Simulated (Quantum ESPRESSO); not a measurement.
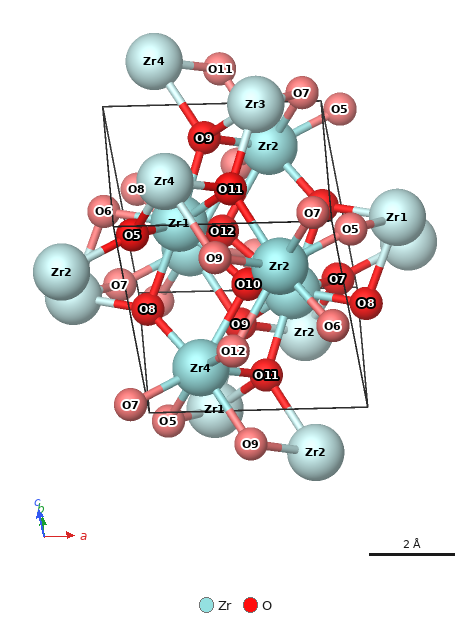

*The structure (ball-and-stick view of the cell of the calculation, seen at an oblique angle; neighbours outside the cell are drawn fainter; atoms are numbered from 1 in the order of the input). An atom can appear more than once, as a periodic image.*

## ZrO₂: projected density-of-states run (part 1 of 2)

The run: projected density-of-states run of ZrO₂ (P1, 12 atoms in the cell). Method and program: Kohn-Sham DFT of a periodic cell, Q2D, GBRV 1.5 PBE, no spin polarisation (Quantum ESPRESSO 7.5).

The structure derives from an entry of the Crystallography Open Database.

Input file
```
&CONTROL
  calculation = 'scf'
  prefix = 'pwscf'
  outdir = './tmp'
  pseudo_dir = './pseudo'
  tprnfor = .true.
  tstress = .true.
  disk_io = 'low'
/
&SYSTEM
  ibrav = 0
  nat = 12
  ntyp = 2
  ecutwfc = 45
  ecutrho = 360
  nbnd = 62
  input_dft = 'q2d'
  occupations = 'smearing'
  smearing = 'fd'
  degauss = 0.00367493
/
&ELECTRONS
  conv_thr = 2.4d-09
  electron_maxstep = 120
  mixing_beta = 0.5
/
ATOMIC_SPECIES
Zr    91.2240 zr_pbe_v1.uspp.F.UPF
O     15.9990 o_pbe_v1.2.uspp.F.UPF
CELL_PARAMETERS angstrom
   5.1487000000    0.0000000000    0.0000000000
   0.0000000000    5.2023000000    0.0000000000
  -0.8477618041    0.0000000000    5.2551587544
ATOMIC_POSITIONS crystal
Zr     0.2762860000    0.4624810000    0.7123760000
Zr     0.7257250000    0.9603150000    0.7906470000
Zr     0.7257200000    0.5363210000    0.2885030000
Zr     0.2721170000    0.0427340000    0.2069200000
O      0.0702210000    0.1674420000    0.8458720000
O      0.9320190000    0.6671680000    0.6540180000
O      0.9308370000    0.8303240000    0.1558590000
O      0.0657210000    0.3274320000    0.3440530000
O      0.4496810000    0.7506350000    0.9801500000
O      0.5483670000    0.2441030000    0.5165220000
O      0.5516800000    0.2530530000    0.0231210000
O      0.4498550000    0.7541690000    0.4765340000
K_POINTS automatic
3 3 3 0 0 0
```

File nscf.in
```
&CONTROL
  calculation = 'nscf'
  prefix = 'pwscf'
  outdir = './tmp'
  pseudo_dir = './pseudo'
  disk_io = 'low'
/
&SYSTEM
  ibrav = 0
  nat = 12
  ntyp = 2
  ecutwfc = 45
  ecutrho = 360
  nbnd = 62
  input_dft = 'q2d'
  occupations = 'tetrahedra_opt'
/
&ELECTRONS
  conv_thr = 1d-08
  electron_maxstep = 120
  mixing_beta = 0.5
/
ATOMIC_SPECIES
Zr    91.2240 zr_pbe_v1.uspp.F.UPF
O     15.9990 o_pbe_v1.2.uspp.F.UPF
CELL_PARAMETERS angstrom
   5.1487000000    0.0000000000    0.0000000000
   0.0000000000    5.2023000000    0.0000000000
  -0.8477618041    0.0000000000    5.2551587544
ATOMIC_POSITIONS crystal
Zr     0.2762860000    0.4624810000    0.7123760000
Zr     0.7257250000    0.9603150000    0.7906470000
Zr     0.7257200000    0.5363210000    0.2885030000
Zr     0.2721170000    0.0427340000    0.2069200000
O      0.0702210000    0.1674420000    0.8458720000
O      0.9320190000    0.6671680000    0.6540180000
O      0.9308370000    0.8303240000    0.1558590000
O      0.0657210000    0.3274320000    0.3440530000
O      0.4496810000    0.7506350000    0.9801500000
O      0.5483670000    0.2441030000    0.5165220000
O      0.5516800000    0.2530530000    0.0231210000
O      0.4498550000    0.7541690000    0.4765340000
K_POINTS automatic
5 5 5 0 0 0
```

File projwfc.in
```
&PROJWFC
  prefix = 'pwscf'
  outdir = './tmp'
  filpdos = 'p'
  Emin = -4
  Emax = 21
  DeltaE = 0.05
/
```

Command:
```bash
OMP_NUM_THREADS=1 pw.x -in pw.in > pw.out
OMP_NUM_THREADS=1 pw.x -in nscf.in > nscf.out
OMP_NUM_THREADS=1 projwfc.x -in projwfc.in > projwfc.out
```

Output
```
This program is part of the open-source Quantum ESPRESSO suite
     for quantum simulation of materials; please cite
         "P. Giannozzi et al., J. Phys.:Condens. Matter 21 395502 (2009);
         "P. Giannozzi et al., J. Phys.:Condens. Matter 29 465901 (2017);
         "P. Giannozzi et al., J. Chem. Phys. 152 154105 (2020);
          URL
     in publications or presentations arising from this work. More details at

     IMPORTANT: XC functional enforced from input :
     Exchange-correlation= Q2D
                           (   1   4  19  12   0   0   0)
     Any further DFT definition will be discarded
     Please, verify this is what you really want

     G-vector sticks info
     --------------------
     sticks:   dense  smooth     PW     G-vecs:    dense   smooth      PW
     Sum        2737    1365    379               109629    38777    5717

     Using Slab Decomposition

     bravais-lattice index     =            0
     lattice parameter (alat)  =       9.7296  a.u.
     unit-cell volume          =     949.8946 (a.u.)^3
     number of atoms/cell      =           12
     number of atomic types    =            2
     number of electrons       =        96.00
     number of Kohn-Sham states=           62
     kinetic-energy cutoff     =      45.0000  Ry
     charge density cutoff     =     360.0000  Ry
     scf convergence threshold =      2.4E-09
     mixing beta               =       0.5000
     number of iterations used =            8  plain     mixing
     Exchange-correlation= Q2D
                           (   1   4  19  12   0   0   0)

     celldm(1)=   9.729633  celldm(2)=   0.000000  celldm(3)=   0.000000
     celldm(4)=   0.000000  celldm(5)=   0.000000  celldm(6)=   0.000000

     crystal axes: (cart. coord. in units of alat)
               a(1) = (   1.000000   0.000000   0.000000 )
               a(2) = (   0.000000   1.010410   0.000000 )
               a(3) = (  -0.164656   0.000000   1.020677 )

     reciprocal axes: (cart. coord. in units 2 pi/alat)
               b(1) = (  1.000000 -0.000000  0.161320 )
               b(2) = (  0.000000  0.989697 -0.000000 )
               b(3) = (  0.000000  0.000000  0.979742 )

     PseudoPot. # 1 for Zr read from file:
     zr_pbe_v1.uspp.F.UPF
     Pseudo is Ultrasoft + core correction, Zval = 12.0
     Generated by new atomic code, or converted to UPF format
     Using radial grid of  887 points,  6 beta functions with:
                l(1) =   0
                l(2) =   0
                l(3) =   1
                l(4) =   1
                l(5) =   2
                l(6) =   2
     Q(r) pseudized with  6 coefficients,  rinner =    1.200   1.200   1.200
                                                       1.200   1.200

     PseudoPot. # 2 for O  read from file:
     o_pbe_v1.2.uspp.F.UPF
     Pseudo is Ultrasoft + core correction, Zval =  6.0
     Generated by new atomic code, or converted to UPF format
     Using radial grid of  737 points,  5 beta functions with:
                l(1) =   0
                l(2) =   0
                l(3) =   1
                l(4) =   1
                l(5) =   2
     Q(r) pseudized with  8 coefficients,  rinner =    0.900   0.900   0.900
                                                       0.900   0.900

     atomic species   valence    mass     pseudopotential
     Zr               12.00    91.22400     Zr( 1.00)
     O                 6.00    15.99900     O ( 1.00)

     No symmetry found

   Cartesian axes

     site n.     atom                  positions (alat units)
         1        Zr     tau(   1) = (   0.1589894   0.4672956   0.7271057  )
         2        Zr     tau(   2) = (   0.5955406   0.9703123   0.8069951  )
         3        Zr     tau(   3) = (   0.6782164   0.5419043   0.2944683  )
         4        Zr     tau(   4) = (   0.2380465   0.0431789   0.2111984  )
         5        O      tau(   5) = (  -0.0690565   0.1691851   0.8633619  )
         6        O      tau(   6) = (   0.8243313   0.6741135   0.6675410  )
         7        O      tau(   7) = (   0.9051740   0.8389680   0.1590817  )
         8        O      tau(   8) = (   0.0090708   0.3308407   0.3511669  )
         9        O      tau(   9) = (   0.2882939   0.7584494   1.0004164  )
        10        O      tau(  10) = (   0.4633188   0.2466442   0.5272020  )
        11        O      tau(  11) = (   0.5478730   0.2556874   0.0235991  )
        12        O      tau(  12) = (   0.3713911   0.7620202   0.4863872  )

     number of k points=    14  Fermi-Dirac smearing, width (Ry)=  0.0037
                       cart. coord. in units 2pi/alat
        k(    1) = (   0.0000000   0.0000000   0.0000000), wk =   0.0740741
        k(    2) = (   0.0000000   0.0000000   0.3265807), wk =   0.1481481
        k(    3) = (   0.0000000   0.3298990   0.0000000), wk =   0.1481481
        k(    4) = (   0.0000000   0.3298990   0.3265807), wk =   0.1481481
        k(    5) = (   0.3333333   0.0000000   0.0537733), wk =   0.1481481
        k(    6) = (   0.3333333   0.0000000   0.3803540), wk =   0.1481481
        k(    7) = (   0.3333333   0.0000000  -0.2728074), wk =   0.1481481
        k(    8) = (   0.3333333   0.3298990   0.0537733), wk =   0.1481481
        k(    9) = (   0.3333333   0.3298990   0.3803540), wk =   0.1481481
        k(   10) = (   0.3333333   0.3298990  -0.2728074), wk =   0.1481481
        k(   11) = (   0.0000000   0.3298990  -0.3265807), wk =   0.1481481
        k(   12) = (  -0.3333333   0.3298990  -0.0537733), wk =   0.1481481
        k(   13) = (  -0.3333333   0.3298990  -0.3803540), wk =   0.1481481
        k(   14) = (  -0.3333333   0.3298990   0.2728074), wk =   0.1481481

     Dense  grid:   109629 G-vectors     FFT dimensions: (  60,  60,  64)

     Smooth grid:    38777 G-vectors     FFT dimensions: (  45,  45,  45)

     Check: negative core charge=   -0.000002

     Initial potential from superposition of free atoms

     starting charge      95.9914, renormalised to      96.0000

     negative rho (up, down):  2.424E-01 0.000E+00
     Starting wfcs are   84 randomized atomic wfcs

     Self-consistent Calculation

     iteration #  1     ecut=    45.00 Ry     beta= 0.50
     Davidson diagonalization with overlap
     ethr =  1.00E-02,  avg # of iterations =  2.0

     negative rho (up, down):  2.491E-01 0.000E+00

     total energy              =    -653.14606833 Ry
     estimated scf accuracy    <       3.65820560 Ry

     iteration #  2     ecut=    45.00 Ry     beta= 0.50
     Davidson diagonalization with overlap
     ethr =  3.81E-03,  avg # of iterations =  3.0

     negative rho (up, down):  2.520E-01 0.000E+00

     total energy              =    -654.18311451 Ry
     estimated scf accuracy    <       1.77777885 Ry

     iteration #  3     ecut=    45.00 Ry     beta= 0.50
     Davidson diagonalization with overlap
     ethr =  1.85E-03,  avg # of iterations =  2.0

     negative rho (up, down):  2.554E-01 0.000E+00

     total energy              =    -654.49954629 Ry
     estimated scf accuracy    <       0.03603386 Ry

     iteration #  4     ecut=    45.00 Ry     beta= 0.50
     Davidson diagonalization with overlap
     ethr =  3.75E-05,  avg # of iterations =  6.5

     negative rho (up, down):  2.578E-01 0.000E+00

     total energy              =    -654.50482689 Ry
     estimated scf accuracy    <       0.01578793 Ry

     iteration #  5     ecut=    45.00 Ry     beta= 0.50
     Davidson diagonalization with overlap
     ethr =  1.64E-05,  avg # of iterations =  3.2

     negative rho (up, down):  2.579E-01 0.000E+00

     total energy              =    -654.50705228 Ry
     estimated scf accuracy    <       0.00071600 Ry

     iteration #  6     ecut=    45.00 Ry     beta= 0.50
     Davidson diagonalization with overlap
     ethr =  7.46E-07,  avg # of iterations =  5.9

     negative rho (up, down):  2.581E-01 0.000E+00

     total energy              =    -654.50714813 Ry
     estimated scf accuracy    <       0.00006433 Ry

     iteration #  7     ecut=    45.00 Ry     beta= 0.50
     Davidson diagonalization with overlap
     ethr =  6.70E-08,  avg # of iterations =  2.1

     negative rho (up, down):  2.582E-01 0.000E+00

     total energy              =    -654.50715757 Ry
     estimated scf accuracy    <       0.00001024 Ry

     iteration #  8     ecut=    45.00 Ry     beta= 0.50
     Davidson diagonalization with overlap
     ethr =  1.07E-08,  avg # of iterations =  2.1

     negative rho (up, down):  2.582E-01 0.000E+00

     total energy              =    -654.50715936 Ry
     estimated scf accuracy    <       0.00000214 Ry

     iteration #  9     ecut=    45.00 Ry     beta= 0.50
     Davidson diagonalization with overlap
     ethr =  2.23E-09,  avg # of iterations =  2.0

     negative rho (up, down):  2.582E-01 0.000E+00

     total energy              =    -654.50715960 Ry
     estimated scf accuracy    <       0.00000027 Ry

     iteration # 10     ecut=    45.00 Ry     beta= 0.50
     Davidson diagonalization with overlap
     ethr =  2.82E-10,  avg # of iterations =  2.9

     negative rho (up, down):  2.582E-01 0.000E+00

     total energy              =    -654.50715967 Ry
     estimated scf accuracy    <       0.00000008 Ry

     iteration # 11     ecut=    45.00 Ry     beta= 0.50
     Davidson diagonalization with overlap
     ethr =  8.60E-11,  avg # of iterations =  2.0

     negative rho (up, down):  2.582E-01 0.000E+00

     total energy              =    -654.50715968 Ry
     estimated scf accuracy    <          4.4E-09 Ry

     iteration # 12     ecut=    45.00 Ry     beta= 0.50
     Davidson diagonalization with overlap
     ethr =  4.53E-12,  avg # of iterations =  3.4

     negative rho (up, down):  2.582E-01 0.000E+00

     End of self-consistent calculation

          k = 0.0000 0.0000 0.0000 (  4859 PWs)   bands (ev):

   -36.8116 -36.7517 -36.6666 -36.6143 -15.5452 -15.4764 -15.4479 -15.1097
   -15.0244 -14.9604 -14.9104 -14.8623 -14.8055 -14.7704 -14.7230 -14.6485
    -7.0997  -6.1200  -5.8758  -5.7864  -5.3013  -5.1996  -4.9499  -4.8381
     5.2907   5.3267   5.8815   5.9821   6.0397   6.3131   7.2157   7.3670
     7.5975   7.8131   7.8634   7.8965   8.5374   8.6054   8.6764   8.7315
     8.8456   9.3420   9.4367   9.6736   9.8569  10.0078  10.2743  10.4429
    14.3329  14.7520  14.9753  15.3483  15.4009  15.8344  15.9328  16.2472
    16.3031  16.6201  16.8945  16.9701  17.1787  17.4490

          k = 0.0000 0.0000 0.3266 (  4857 PWs)   bands (ev):

   -36.8066 -36.7508 -36.6716 -36.6152 -15.4398 -15.3885 -15.3046 -15.1939
   -15.1627 -14.9451 -14.9098 -14.8822 -14.8295 -14.8075 -14.7563 -14.7312
    -6.6773  -5.9960  -5.9013  -5.8101  -5.3714  -5.2899  -5.1527  -4.9762
     5.5794   5.7996   6.0527   6.2566   6.6110   6.7857   6.8882   7.0751
     7.1331   7.7229   7.8190   7.9362   8.1552   8.2221   8.5778   8.6698
     8.9756   9.0271   9.1749   9.5478   9.8871   9.9161   9.9495  10.1244
    14.4464  14.6821  14.8368  15.1163  15.7983  15.9031  16.2758  16.3665
    16.4683  16.5385  17.0115  17.3544  17.5309  17.8656

          k = 0.0000 0.3299 0.0000 (  4847 PWs)   bands (ev):
```

Run time: the Quantum ESPRESSO run behind this (12 atoms in its input) took 5.6 min (wall time) on one thread of Intel Xeon at 2.8 GHz (Skylake/Cascade Lake). The host was shared with other jobs.
